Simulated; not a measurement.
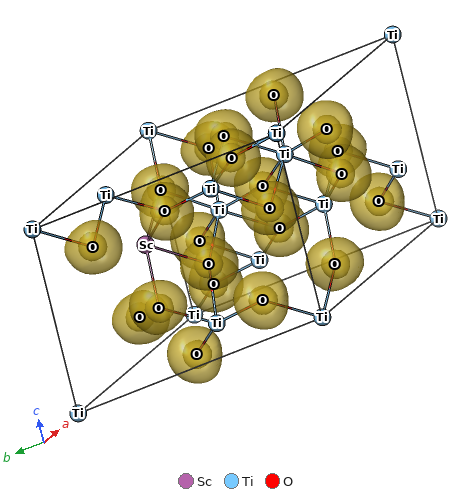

*ScTi₉O₂₀ (cell charge −1, with a compensating background) (cell with a defect). Isosurface of the ELF at 0.75 (yellow), seen at an oblique angle. Core shells and regions of very low density are left out. Sticks mark near contacts.*

Computed without spin polarisation.

Method: DFT PBE, scalar-relativistic, plane waves, PAW.

```
Sc Ti O
1.0
    -1.89960   -5.69880    4.84887
    -5.69880    1.89960   -4.84887
     5.69880   -1.89960   -4.84887
Sc Ti O
1 9 20
Direct
  0.40000 0.80000 0.60000
  0.00227 0.99936 0.00028
  0.19908 0.39972 0.80199
  0.79773 0.59801 0.19709
  0.60092 0.20291 0.40064
  0.49976 0.24915 0.74992
  0.10077 0.45062 0.15085
  0.30024 0.85015 0.94938
  0.90000 0.05000 0.35000
  0.69923 0.65008 0.54985
  0.50131 0.05659 0.54369
  0.09850 0.24021 0.94165
  0.29869 0.64238 0.75528
  0.90000 0.84281 0.14281
  0.70150 0.44315 0.34171
  0.40000 0.58198 0.38198
  0.00550 0.79120 0.79470
  0.19918 0.19692 0.59178
  0.79450 0.38919 0.98570
  0.60082 0.99260 0.19774
  0.49856 0.45835 0.95685
  0.08710 0.64472 0.34341
  0.30144 0.05829 0.15979
  0.90000 0.25719 0.55719
  0.71290 0.85631 0.75762
  0.40000 0.01802 0.81802
  0.99486 0.20226 0.20308
  0.19651 0.60530 0.01081
  0.80514 0.80822 0.40740
  0.60349 0.41430 0.60880
```

Q: Where are the electrons localised?

A: At this value the surface marks out 20 regions wrapped around O (the valence shell of each), counted in one cell of 30 atoms. Regions shared between cells count once. Profiles from the grid: Ti–O (1.90 Å): the ELF peaks at about 0.85 in the valence shell of O, 0.6 Å from its nucleus, and is about 0.25 at the midpoint: no shared electron pair shows on this line. Sc–O (2.03 Å): the ELF peaks at about 0.85 in the valence shell of O, 0.6 Å from its nucleus, and drops to about 0.15 between the two atoms (no localised pair shows between them).

Time and hardware: the PBE relaxation behind this (30 atoms in its input) took 19 s of wall time on 8 threads of Arm Neoverse V2, with a peak memory of 1.1 GiB. Launch command: `dft run input.yaml --threads 8 --pin off --max-ram 16384MiB --backend cpu --events-out ev --progress --plain --runs-dir out`. The host was shared with other jobs. The program was a development build.
